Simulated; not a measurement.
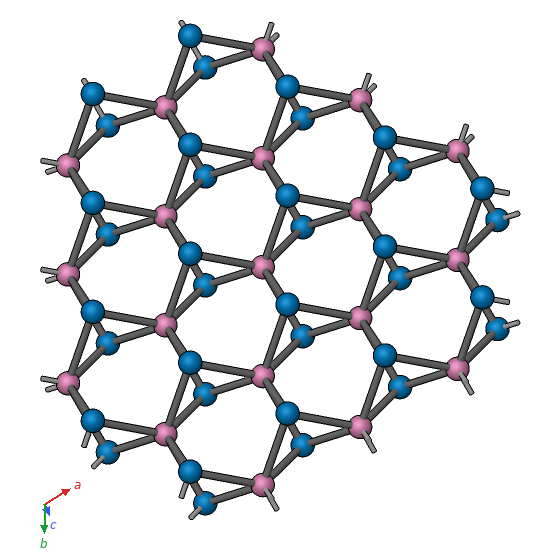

The picture shows a finite piece of the underlying net of a crystal structure, nodes on the atoms' positions. Nodes are coloured by topological kind. One layer is drawn. Short stubs are edges that leave the cut-out.

**Classify the net: periodicity, connectivity, name.**

A binodal (3,6)-connected, two-periodic (layers) net. It is the net of the trigonal-prismatic layers of 2H-MoS2.

**Give point symbol and coordination sequence of each kind of node.**

3-connected node: 4^3, sequence 3, 13, 9, 24; 6-connected node: 4^3.6^12, sequence 6, 6, 18, 12.

Where the net comes from. Te₂W (space group P-6m2, No. 187). Coordinates: the input geometry of an electronic-structure calculation (not necessarily at equilibrium). Bonds are taken as Te–W below 3.1 Å; no other contact counts. Simplification: prune 0- and 1-connected atoms, fold 2-connected ones into links. Te is a 3-connected node; W is a 6-connected node, in the ratio 2:1.

Timing: the PBEsol single point behind this (3 atoms in its input) took 9.5 s on one thread (processor not recorded). The program was a development build.
